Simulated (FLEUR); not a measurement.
TaRu

```
Ta Ru
1.0
     0.00000    0.00000   -3.18700
     3.18700    3.18700    0.00000
     3.18700   -3.18700    0.00000
Ta Ru
2 2
Direct
  0.00000 0.00000 0.50048
  0.00000 0.50000 0.00048
  0.50080 0.49864 0.51524
  0.50080 0.99864 0.01524
```

Space group Pm (the symbol depends on the tolerance); changed on purpose from its base cell (atoms moved at random by about 0.05 A).

Level of theory: FLEUR MaX-R8.1 (later development tree), Kohn-Sham DFT of a periodic cell, PBE, all-electron.

> Predict the electron density between the atoms.

Ta–Ru (2.71 Å): ρ is about 0.39 e/Å³ halfway.
Ta–Ru (2.77 Å): ρ is about 0.35 e/Å³ halfway.
Ta–Ru (2.81 Å): ρ at the midpoint is about 0.32 e/Å³.

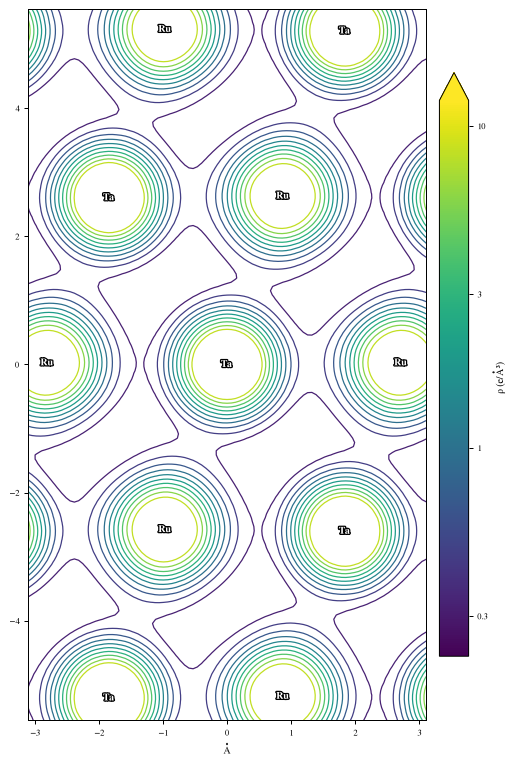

Computed electron density on the (111) plane of the standardised cell. 

The calculation treats all electrons.

Cost: the PBE single point behind this (2 atoms in its input) took 17 min on one thread of Intel Xeon Platinum 8488C (Sapphire Rapids). Command: `inpgen -f crystal.txt -profile fastHighL; fleur_MPI`. The host was shared with other jobs.
